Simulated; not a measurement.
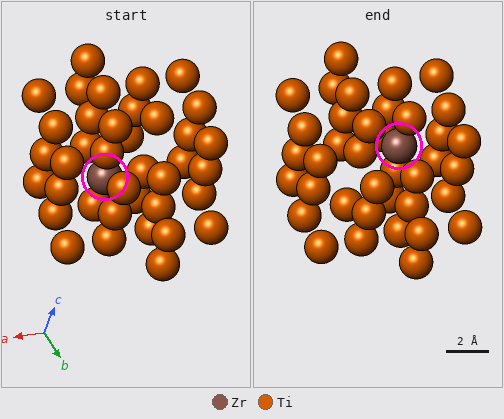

The two relaxed end points of a path for a defect cell of composition ZrTi$_{14}$ (15 atoms in the cell). Style: spheres-only. Shown: the atoms within 5.5 Å of the middle of the path, from a free direction. The moving atom is ringed, with any periodic copies.

Level of theory: DFT PBE, scalar-relativistic, plane waves, PAW.

Input
```yaml
crystal:
  lattice:
    - [-4.1120350457, -4.1120350457, -4.1120350457]
    - [-4.1120350457, 4.1120350457, 4.1120350457]
    - [4.1120350457, 4.1120350457, -4.1120350457]
  atoms:
    - { symbol: Zr, position: [0.735206237, 0.0, 0.264793763] }
    - { symbol: Ti, position: [0.2409822932, 0.0, 0.7590177068] }
    - { symbol: Ti, position: [0.7572075356, 0.5102339671, 0.7530264315] }
    - { symbol: Ti, position: [0.7550603624, 0.2577700744, 0.0046199967] }
    - { symbol: Ti, position: [0.4909499743, 0.2610707704, 0.2339591433] }
    - { symbol: Ti, position: [0.2531500777, 0.2577700744, 0.5027097121] }
    - { symbol: Ti, position: [0.0271116271, 0.2610707704, 0.7701207961] }
    - { symbol: Ti, position: [-0.007113368, 0.0, 0.007113368] }
    - { symbol: Ti, position: [0.7660408567, 0.7389292296, 0.5090500257] }
    - { symbol: Ti, position: [0.4972902879, 0.7422299256, 0.7468499223] }
    - { symbol: Ti, position: [0.5067327115, 0.5015840825, -0.005148629] }
    - { symbol: Ti, position: [0.2469735685, 0.4897660329, 0.2427924644] }
    - { symbol: Ti, position: [0.005148629, 0.4984159175, 0.4932672885] }
    - { symbol: Ti, position: [0.2298792039, 0.7389292296, -0.0271116271] }
    - { symbol: Ti, position: [-0.0046199967, 0.7422299256, 0.2449396376] }
basis:
  ecutwfc: 420
  xc_grid: 2
kpoints:
  mp_grid: { grid: [4, 4, 4], shift: [0.5, 0.5, 0.5] }
hamiltonian:
  xc: pbe
scf:
  occupations: { method: gaussian, width: 0.1 }
output:
  forces: true
neb:
  images: 3
  f_tol: 0.05
  max_iterations: 70
  order_check: false
  final_atoms:
    - { symbol: Zr, position: [0.5147930964, 0.0, 0.4852069036] }
    - { symbol: Ti, position: [0.2571129236, 0.0, 0.7428870764] }
    - { symbol: Ti, position: [0.7432675799, 0.4984161635, 0.7551485837] }
    - { symbol: Ti, position: [0.7527098524, 0.2577701935, 0.0031500851] }
    - { symbol: Ti, position: [0.4839593568, 0.2610708348, 0.2409501518] }
    - { symbol: Ti, position: [0.2546201083, 0.2577701935, 0.5050603411] }
    - { symbol: Ti, position: [0.020120683, 0.2610708348, 0.777111478] }
    - { symbol: Ti, position: [0.0090177115, 0.0, -0.0090177115] }
    - { symbol: Ti, position: [0.7590498482, 0.7389291652, 0.5160406432] }
    - { symbol: Ti, position: [0.4949396589, 0.7422298065, 0.7453798917] }
    - { symbol: Ti, position: [0.4927924699, 0.4897656117, -0.0030268582] }
    - { symbol: Ti, position: [0.2448514163, 0.5015838365, 0.2567324201] }
    - { symbol: Ti, position: [0.0030268582, 0.5102343883, 0.5072075301] }
    - { symbol: Ti, position: [0.222888522, 0.7389291652, -0.020120683] }
    - { symbol: Ti, position: [-0.0031500851, 0.7422298065, 0.2472901476] }
```

Run as
```bash
dft run input.yaml --threads 4 --pin off --max-ram 10240MiB --backend cpu --events-out ev --progress --plain --runs-dir out
```

**Predict the minimum-energy path and its barrier.**

The barrier is about 0.107 eV in both directions, with image 2 at the top; the ends have the same energy. The Zr atom travels furthest, 2.56 Å from end to end, along [−1 0 1], on a straight line. At the highest image its nearest neighbour (Ti) is 2.86 Å away, against 2.91 Å at the start, and the surrounding atoms stand up to 0.50 Å off the mean of their end positions. The band converged in 9 iterations. The largest component of the band force went from 0.44 to 0.041 eV/Å. The climbing image converged on the top of the path. Its curvatures weren't checked.

Energies of the converged images:

```tsv
image	path (Å)	E (eV)
0	0.00	0.000
1	0.80	0.034
2	1.61	0.107
3	2.42	0.034
4	3.22	0.000
```

The geometry at the top of the path:

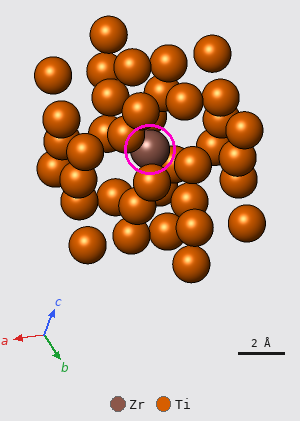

Limits of the set-up: the periodic images lie only 7.1 Å apart, so the values are limited by the cell's size.

Time and hardware: a run of the PBE path search behind this (15 atoms in its input) needed 10 min (wall time) on 4 threads of Intel Xeon Platinum 8488C (Sapphire Rapids), with a peak memory of 2.8 GiB. The host was shared with other jobs. The program was a development build.
